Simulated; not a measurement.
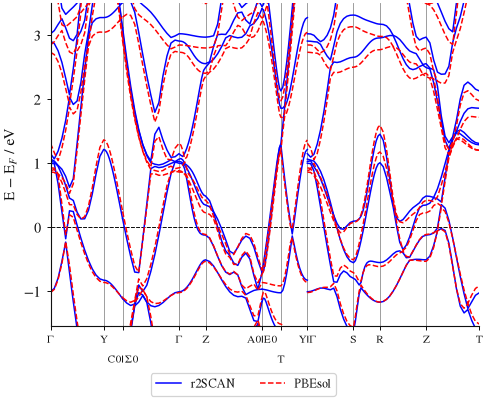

Band structures of TaTi, space group Cmmm, 2 atoms in the cell, by two methods on the same cell. Each is counted from its own Fermi level.

### How do the methods compare?

Both give a metal. The 4 bands that come within 1 eV of the Fermi level differ by 0.08 eV on average and by 0.23 eV at most (between Y and C0).

Settings. r2SCAN: DFT r2SCAN, scalar-relativistic, plane waves, PAW, no spin polarisation, 20×20×12 k mesh, 500 eV cutoff, Gaussian smearing of 0.1 eV. PBEsol: DFT PBEsol, scalar-relativistic, plane waves, PAW, no spin polarisation, 20×20×12 k mesh, 420 eV cutoff.

Spin-orbit coupling is left out, which matters for Ta.

Timing: of two timed runs behind this (inputs of 2 atoms), the shorter needed 39 s of wall time and the longer 67 s, on one thread of Intel Xeon 6975P-C (Granite Rapids). The hosts were shared with other jobs. The program was a development build.
